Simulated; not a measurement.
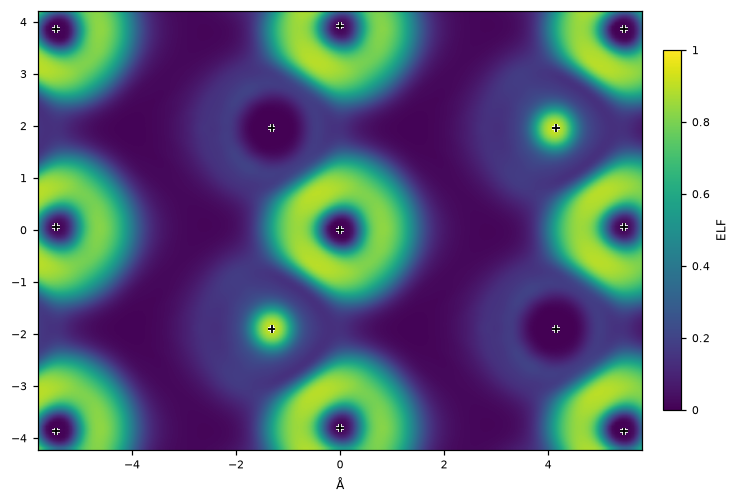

The ELF on a plane through atoms (crosses mark nuclei in the plane).

The calculation used DFT PBE, scalar-relativistic, plane waves, PAW.

Candidates:
A. GaP, a = 3.88 Å, b = 3.88 Å, c = 6.39 Å, α = 90.00°, β = 90.00°, γ = 120.00°. Space group P6₃mc; a cell that goes back to a database of computed crystals (as listed there, or changed since), not necessarily the ambient phase.
B. ZnCu2SnS4, a = 5.47 Å, b = 5.47 Å, c = 10.92 Å, α = 90.00°, β = 90.00°, γ = 90.00°. Space group I-4; computed without spin polarisation.
C. RbCl, a = 6.70 Å, b = 6.70 Å, c = 6.70 Å, α = 90.00°, β = 90.00°, γ = 90.00°. Space group Fm-3m.

Which system is this?

Candidate B: ZnCu2SnS4 on the (110) plane of the conventional cell, which holds Zn, Cu and S. Cu–S (2.32 Å): the ELF peaks at about 0.90 in the valence shell of S, 0.8 Å from its nucleus, and is about 0.45 at the midpoint. Zn–S (2.37 Å): the ELF peaks at about 0.90 in the valence shell of S, 0.9 Å from its nucleus, and is about 0.55 at the midpoint.

Cost: 3 timed runs behind this (PBE cell relaxation; inputs of 2 to 8 atoms) took 3.2 to 45 s of wall time each, on 1 to 4 threads of various Arm Neoverse and Intel Xeon processors. The hosts were shared, so the times are rough. The program was a development build.
